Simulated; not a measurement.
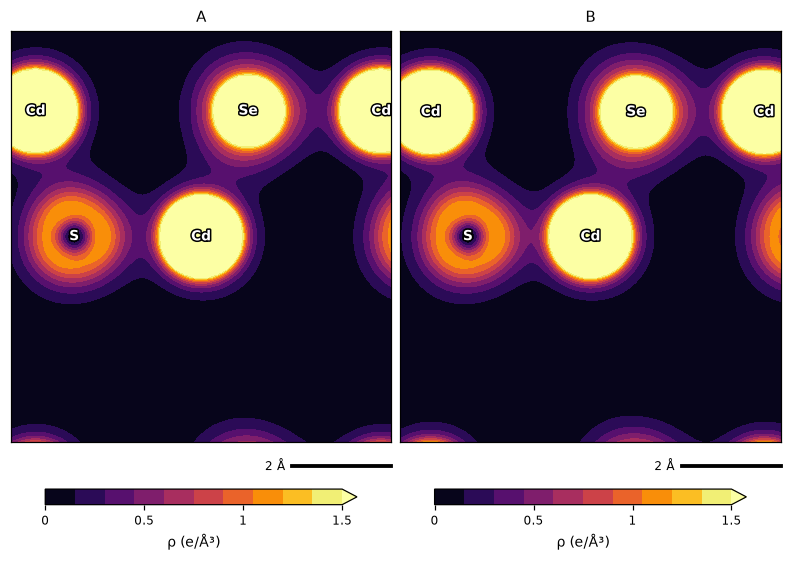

Cd₂SeS. The valence charge density (pseudo) of two cells that differ in size and shape, on the (110) plane of each (indices in the axes of the calculation cell), at one length scale and on one colour scale; one has 27.8 and the other 29.3 Å³ an atom.

Method: DFT PBE, scalar-relativistic, plane waves, PAW.

The density is the valence pseudo-density of a PAW calculation; it isn't the true density close to the nuclei.

Question: Which is the denser cell? Describe the effect of the change.

Answer: Panel B is the smaller cell, by 5 % in volume. From the larger cell to the smaller, Cd–S goes from 2.57 to 2.48 Å, and the density at its midpoint from 0.39 to 0.46 e/Å³; Cd–Se goes from 2.69 to 2.59 Å, and the density at its midpoint from 0.35 to 0.42 e/Å³; the pressure goes from −2.2 to 0.3 GPa; the Kohn–Sham gap goes from 0.60 eV to 0.76 eV.

Cost: two timed runs behind this (PBE single point; inputs of 4 atoms) took 41 s of wall time each, on one thread of Arm Neoverse N1. The hosts were shared, and the program was a development build.
